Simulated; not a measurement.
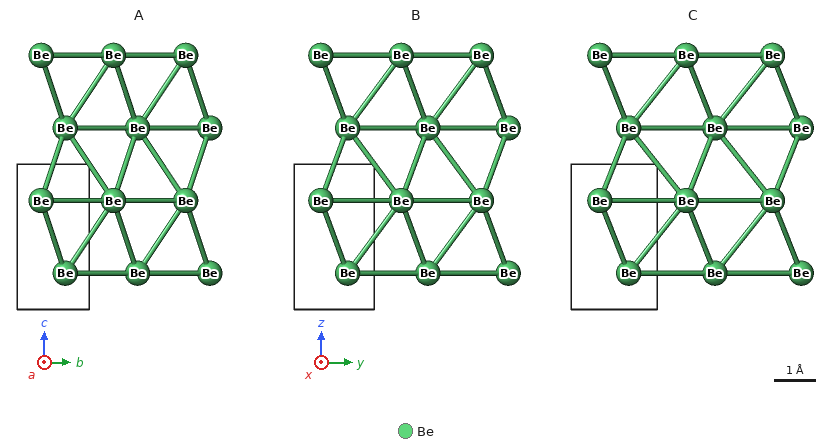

Energy scan for crystalline Be (P6_3/mmc), in which the cell is strained along y alone, with the atoms kept at their fractional coordinates. x, y and z are the Cartesian axes of the input. A ball-and-stick model of the cell of the calculation, repeated 2 × 3 × 2 with one cell outlined, seen along the a axis.

All numbers below come from DFT r2SCAN, scalar-relativistic, plane waves, PAW. (plane-wave cutoff 500 eV; k-point mesh 24 × 24 × 14; occupations gaussian; smearing width 0.15 eV; no spin polarisation). Energies (free energies at the smearing named) are counted from the cell as listed in its source, which wasn't relaxed.

Order these geometries by energy, lowest first.

Answer. Lowest first: B (the strain 0.00, 0.0 meV/atom), C (the strain 0.075, 57.1 meV/atom), A (the strain −0.10, 66.2 meV/atom). Over the whole scan: of the computed points the lowest is at the strain 0.00, 0.0 meV/atom. At the ends of the scan the energy is 66.2 meV/atom (−0.10) and 90.3 meV/atom (0.10). The unrelaxed reference is under a pressure of −4.8 GPa, which tilts the curve. The distortion takes the space group from P6_3/mmc to Cmcm. At the strain −0.10 the cell of the drawing goes b 2.300 → 2.129 Å, γ 120.0° → 122.7°.

Cost: 6 of the runs behind this (r2SCAN single point; inputs of 2 atoms) took 7.4 to 21 s of wall time each (median 20 s), on one thread (processor not recorded). Launch command: `dft run input.yaml --threads 1 --pin off --max-ram 1228MiB --backend cpu --events-out ev --progress --plain --runs-dir out`. The program was a development build.
